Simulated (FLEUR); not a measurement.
## A series of single points on TiPd$_{2}$

System: TiPd$_{2}$ (I4/mmm, 3 atoms in the cell).
Method: Kohn-Sham DFT of a periodic cell, LDA, all-electron, no spin polarisation (FLEUR MaX-R8.1 (later development tree)).

The 5 runs differ only in the geometry, by an even scaling of the cell at fixed fractional positions. The structure derives from a Materials Project entry.

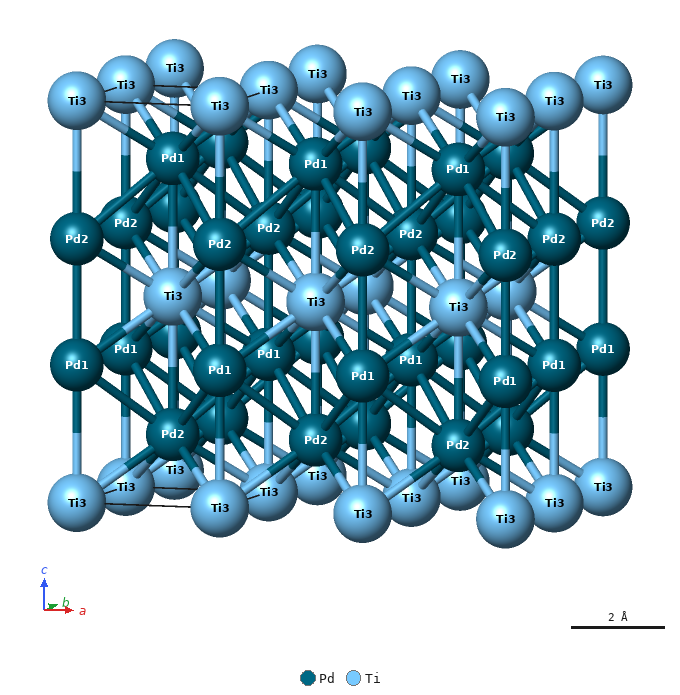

Figure 1. The structure of run 3 (ball-and-stick view of the cell 2 times as large as that of the calculation, set on its symmetry axes, repeated 3 × 2 × 1, seen slightly off an axis; atoms are numbered from 1 in the order of the input). An atom can appear more than once, as a periodic image.

**Input of run 3**
```
<?xml version="1.0" encoding="UTF-8" standalone="no"?>
<fleurInput fleurInputVersion="0.39">
   <comment>
      TiPd2                                                                                               
   </comment>
   <calculationSetup>
      <cutoffs Kmax="4.67" Gmax="14.5" GmaxXC="14.5" numbands="0"/>
      <scfLoop itmax="60" minDistance="0.00001" maxIterBroyd="15" imix="Anderson" alpha="0.05" precondParam="0.0" spinf="2.0" sdNocoIR="T"/>
      <coreElectrons ctail="T" frcor="F" kcrel="0" coretail_lmax="0"/>
      <xcFunctional name="vwn" relativisticCorrections="F"/>
      <magnetism jspins="1"/>
      <soc l_soc="F" theta="0.0" phi="0.0" spav="F"/>
      <expertModes spex="0" secvar="F"/>
      <geometryOptimization l_f="F" forcealpha="1.0" forcemix="BFGS" epsdisp="0.00001" epsforce="0.00001"/>
      <ldaU l_linMix="F" mixParam="0.05" spinf="1.0"/>
   </calculationSetup>
   <cell>
      <bzIntegration valenceElectrons="48.0" mode="hist" fermiSmearingEnergy="0.00183747">
         <kPointListSelection listName="default-1"/>
         <!-- k-points included here -->
         <xi:include xmlns:xi="http://www.w3.org/2001/XInclude" href="kpts.xml"> </xi:include>
      </bzIntegration>
      <!-- symmetry operations included here -->
      <xi:include xmlns:xi="http://www.w3.org/2001/XInclude" href="sym.xml"> </xi:include>
      <bulkLattice scale="1.0000000000">
         <bravaisMatrix>
            <row-1>   -3.0942337769677906     3.0942337769677906     8.2925585409318305</row-1>
            <row-2>    3.0942337769677906    -3.0942337769677906     8.2925585409318305</row-2>
            <row-3>    3.0942337769677906     3.0942337769677906    -8.2925585409318305</row-3>
         </bravaisMatrix>
      </bulkLattice>
   </cell>
   <atomSpecies>
      <species name="Palladium (Pd)" element="Pd" atomicNumber="46">
         <mtSphere radius="2.34" gridPoints="797" logIncrement="0.016"/>
         <atomicCutoffs lmax="10" lnonsphr="10"/>
         <electronConfig flipSpins="F">
            <coreConfig>(1s1/2) (2s1/2) (2p1/2) (2p3/2) (3s1/2) (3p1/2) (3p3/2) (3d3/2) (3d5/2)</coreConfig>
            <valenceConfig>(4s1/2) (4p1/2) (4p3/2) (5s1/2) (4d3/2) (4d5/2)</valenceConfig>
            <stateOccupation state="(5s1/2)" spinUp="0.500000" spinDown="0.500000"/>
            <stateOccupation state="(4d3/2)" spinUp="1.800000" spinDown="1.800000"/>
            <stateOccupation state="(4d5/2)" spinUp="2.700000" spinDown="2.700000"/>
         </electronConfig>
         <energyParameters s="5" p="5" d="4" f="4"/>
         <lo type="SCLO" l="0" n="4" eDeriv="0"/>
         <lo type="SCLO" l="1" n="4" eDeriv="0"/>
         <lo type="SCLO" l="1" n="4" eDeriv="1"/>
         <lo type="SCLO" l="2" n="4" eDeriv="2"/>
         <lo type="SCLO" l="3" n="4" eDeriv="2"/>
      </species>
      <species name="Titanium (Ti)" element="Ti" atomicNumber="22">
         <mtSphere radius="2.1" gridPoints="717" logIncrement="0.017"/>
         <atomicCutoffs lmax="9" lnonsphr="9"/>
         <electronConfig flipSpins="F">
            <coreConfig>(1s1/2) (2s1/2) (2p1/2) (2p3/2)</coreConfig>
            <valenceConfig>(3s1/2) (3p1/2) (3p3/2) (4s1/2) (3d3/2) (3d5/2)</valenceConfig>
            <stateOccupation state="(3d3/2)" spinUp="0.400000" spinDown="0.400000"/>
            <stateOccupation state="(3d5/2)" spinUp="0.600000" spinDown="0.600000"/>
         </electronConfig>
         <energyParameters s="4" p="4" d="3" f="4"/>
         <lo type="SCLO" l="0" n="3" eDeriv="0"/>
         <lo type="SCLO" l="1" n="3" eDeriv="0"/>
         <lo type="SCLO" l="1" n="3" eDeriv="1"/>
         <lo type="SCLO" l="2" n="3" eDeriv="2"/>
         <lo type="SCLO" l="3" n="4" eDeriv="2"/>
      </species>
   </atomSpecies>
   <atomGroups>
      <atomGroup species="Palladium (Pd)">
         <relPos label="                   1">.3431350000 .3431350000 .0000000000</relPos>
         <relPos label="                   2">-.3431350000 -.3431350000 .0000000000</relPos>
         <force calculate="T" relaxXYZ="TTT"/>
      </atomGroup>
      <atomGroup species="Titanium (Ti)">
         <relPos label="                   3">.0000000000 .0000000000 .0000000000</relPos>
         <force calculate="T" relaxXYZ="TTT"/>
      </atomGroup>
   </atomGroups>
   <output dos="F" band="F" slice="F">
      <checks vchk="F" cdinf="F"/>
      <bandDOS minEnergy="-.5*Htr" maxEnergy="0.5*Htr" sigma="0.015" storeEVData="T"/>
      <vacuumDOS vacdos="F" integ="F" star="F" nstars="0" locx1="0.0" locy1="0.0" locx2="0.0" locy2="0.0" nstm="0" tworkf="0.0"/>
      <unfoldingBand unfoldBand="F" supercellX="1" supercellY="1" supercellZ="1"/>
      <plotting iplot="0" polar="F">
         <plot TwoD="T" vec1="  1.0  0.0  0.0" vec2="  0.0  1.0  0.0" vec3="  0.0  0.0  1.0" zero="  0.0  0.0  0.0" file="plot"/>
      </plotting>
      <chargeDensitySlicing numkpt="0" minEigenval="0.0" maxEigenval="0.0" nnne="0" pallst="F"/>
      <specialOutput eonly="F"/>
      <moessbauerParams electricFieldGradient="T" isomerShift="T" coreHyperfine="T" valenceHyperfine="T"/>
      <magneticCircularDichroism mcd="F" energyLo="-10.0" energyUp="0.0"/>
   </output>
  <!-- We include the file relax.xml here to enable relaxations (see documentation) -->
  <xi:include xmlns:xi="http://www.w3.org/2001/XInclude" href="relax.xml"> <xi:fallback/> </xi:include>
</fleurInput>
```

Command:
```bash
inpgen -f crystal.txt -profile fastHighL; fleur_MPI
```

Lattice vectors (Å) and fractional positions of run 3:
```
  -1.637398    1.637398    4.388233
   1.637398   -1.637398    4.388233
   1.637398    1.637398   -4.388233
Pd  0.343135  0.343135 -0.000000
Pd  0.656865  0.656865  0.000000
Ti  0.000000  0.000000  0.000000
```

Run 2 has the same physical settings and fractional positions; its lattice vectors (Å) are:
```
  -1.615268    1.615268    4.328925
   1.615268   -1.615268    4.328925
   1.615268    1.615268   -4.328925
```

**Results, with one run withheld**

| run | volume per atom (Å³) | free energy per atom, from the lowest run given (meV) |
| --- | --- | --- |
| 1 | 14.746 | 0.00 |
| 2 | 15.059 | ? |
| 3 | 15.687 | 50.93 |
| 4 | 16.314 | 113.04 |
| 5 | 16.628 | 150.58 |

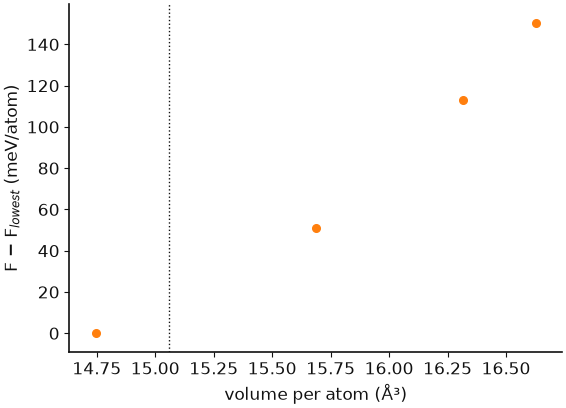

Figure 2. Free energy per atom of the runs given; the dotted line marks run 2.

What should run 2 give?

A quadratic polynomial in V^(−2/3) (the Birch–Murnaghan form), fitted to the 4 runs given, misses them by at most 0.13 meV per atom. With x = V^(−2/3) − 0.15871 Å⁻², it reads F = 62.119 − 13408 x + 6.8779e+05 x² (meV per atom). At run 2 it gives 10.53 meV per atom, and the run itself gives 10.34. The fit has no minimum inside this range.

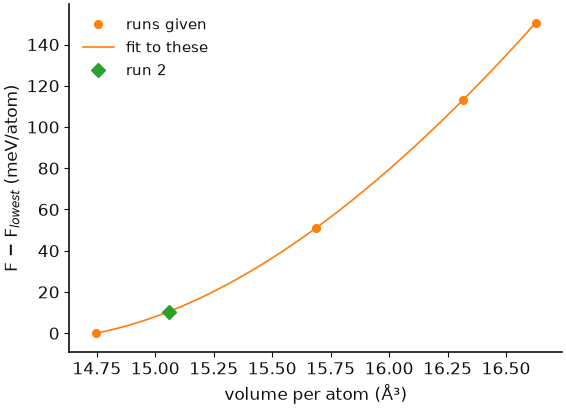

Figure 3. The fit and the withheld run.

**Output (run 2)**
```
Welcome to FLEUR        (www.flapw.de)
      MaX-Release 8.1          (www.max-centre.eu)

 ========== k-point set info ==========
 Selected k-point list: default-1
 k-point list type: mesh
 11 x 11 x 11
 Number of k points: 126

 ------------Calculation Setup---------------------------
 Number of MPI-tasks      :            1
 Number of PE/node        :            1
 Number of OMP-threads    :            1
 Most efficient MPI parallelization for:
           1           2           3           6           7           9          14          18          21          42          63         126
 Additional eigenvalue parallelization possible
 Number of basis functions:          658
 Approximate size of matrices (H+S) per k-point:         0.006 GB
 --------------------------------------------------------

 Iteration:     1   Distance:      18.13271938 me/bohr^3

 Iteration:     2   Distance:      13.51054533 me/bohr^3

 Iteration:     3   Distance:       7.99428626 me/bohr^3

 Iteration:     4   Distance:       4.47500643 me/bohr^3

 Iteration:     5   Distance:       4.28924472 me/bohr^3

 Iteration:     6   Distance:       2.09534443 me/bohr^3

 Iteration:     7   Distance:       0.62206610 me/bohr^3

 Iteration:     8   Distance:       0.18536721 me/bohr^3

 Iteration:     9   Distance:       0.15420921 me/bohr^3

 Iteration:    10   Distance:       0.03208322 me/bohr^3

 Iteration:    11   Distance:       0.02943841 me/bohr^3

 Iteration:    12   Distance:       0.00851295 me/bohr^3

 Iteration:    13   Distance:       0.00110852 me/bohr^3

 Iteration:    14   Distance:       0.00035868 me/bohr^3

 Iteration:    15   Distance:       0.00011831 me/bohr^3

 Iteration:    16   Distance:       0.00009082 me/bohr^3

 Iteration:    17   Distance:       0.00005321 me/bohr^3

 Iteration:    18   Distance:       0.00002090 me/bohr^3

 Iteration:    19   Distance:       0.00000440 me/bohr^3

 ********************************************************************
 Run finished successfully
 Stop message:
   all done
 ********************************************************************
```

Timing: 5 timed runs behind this (LDA equation of state; inputs of 3 atoms) took 6.3 to 7.5 min of wall time each (median 6.9 min), on one thread of Arm Neoverse V1. The hosts were shared, so the times are rough.
